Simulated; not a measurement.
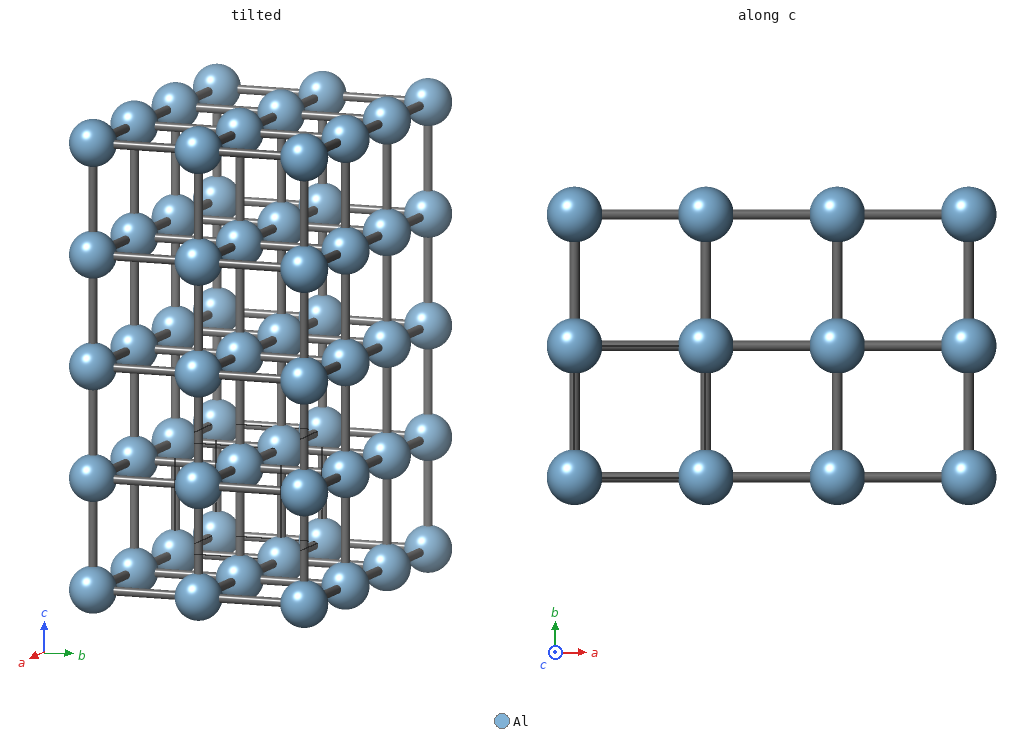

Crystal structure, ball-and-stick style, seen slightly off an axis and along the c axis. The drawing covers 3×2×4 cells, and the solid lines enclose one conventional unit cell. Cell: a = 2.526 Å, b = 2.526 Å, c = 2.526 Å, α = 90.00°, β = 90.00°, γ = 90.00°.

The element is aluminium. The lattice is primitive cubic and the space group Pm-3m (No. 221). The prototype is simple cubic (α-Po type). The cell holds one atom. Each Al has six Al in an octahedral arrangement at about 2.5 Å. The bonds build a three-dimensional framework.

The initial geometry was a structure listed in the Materials Project. The cell was then strained or its atoms displaced on purpose. It went into a calculation with the program.

At this level of theory the cell isn't at rest (compressed, at 21 GPa), so its distances can differ from those at equilibrium, the more so the softer the solid.

The PBE single point behind this took 1.5 s of wall time on one thread (processor not recorded). The program was a development build.
